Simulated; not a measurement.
```cif
data_structure
_symmetry_space_group_name_H-M 'P 1'
_symmetry_Int_Tables_number 1
_cell_length_a 4.5725
_cell_length_b 4.5725
_cell_length_c 24.3337
_cell_angle_alpha 90.000
_cell_angle_beta 90.000
_cell_angle_gamma 120.000
_cell_volume 440.61
loop_
_atom_site_label
_atom_site_type_symbol
_atom_site_fract_x
_atom_site_fract_y
_atom_site_fract_z
_atom_site_occupancy
Te1 Te 0.33333 0.66667 0.30822 1
Bi1 Bi 0.66667 0.33333 0.38493 1
Te2 Te 0.00000 0.00000 0.46164 1
Bi2 Bi 0.33333 0.66667 0.53836 1
Te3 Te 0.66667 0.33333 0.61507 1
Bi3 Bi 0.00000 0.00000 0.69178 1
```

Not relaxed (largest force component 1.3 eV/Å); computed without spin polarisation.

All numbers below come from an electronic-structure code, DFT r2SCAN, scalar-relativistic, plane waves, PAW.

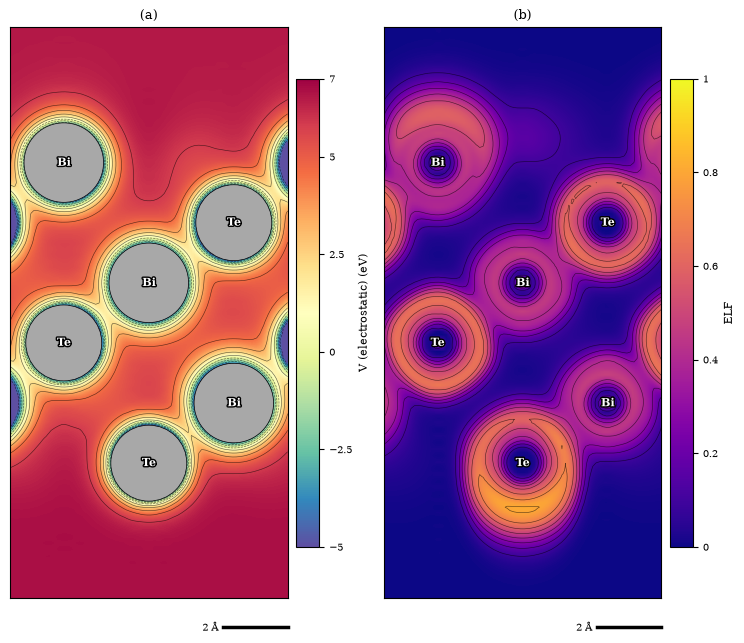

BiTe (slab). (a) electrostatic potential (local pseudopotential plus Hartree) felt by an electron; (b) electron localisation function on the (110) plane of the calculation cell, a cut from vacuum to vacuum. Grey discs cover the atomic cores in the potential map.

Question: Describe what can be read from this map.

Answer: The section cuts through Te and Bi sites. Bi–Te (3.23 Å): the ELF peaks at about 0.70 in the valence shell of Te, 1.3 Å from its nucleus, and drops to about 0.35 between the two atoms. The ELF also peaks beside Te, away from the bonds: lone-pair regions. The features right at Bi lie inside the PAW spheres, where the map follows smoothed inner orbitals and isn't to be read closely. Outside the cores the potential energy rises away from the atoms and is highest in the vacuum; its zero is arbitrary.

The r2SCAN single point behind this (6 atoms in its input) took 78 s (wall time) on one thread of Intel Xeon at 2.7 GHz, with a peak memory of 1.6 GiB. The command was `dft run input.yaml --threads 1 --pin off --max-ram 2560MiB --backend cpu --events-out ev --progress --plain --runs-dir out`. The host was shared, and the program was a development build.
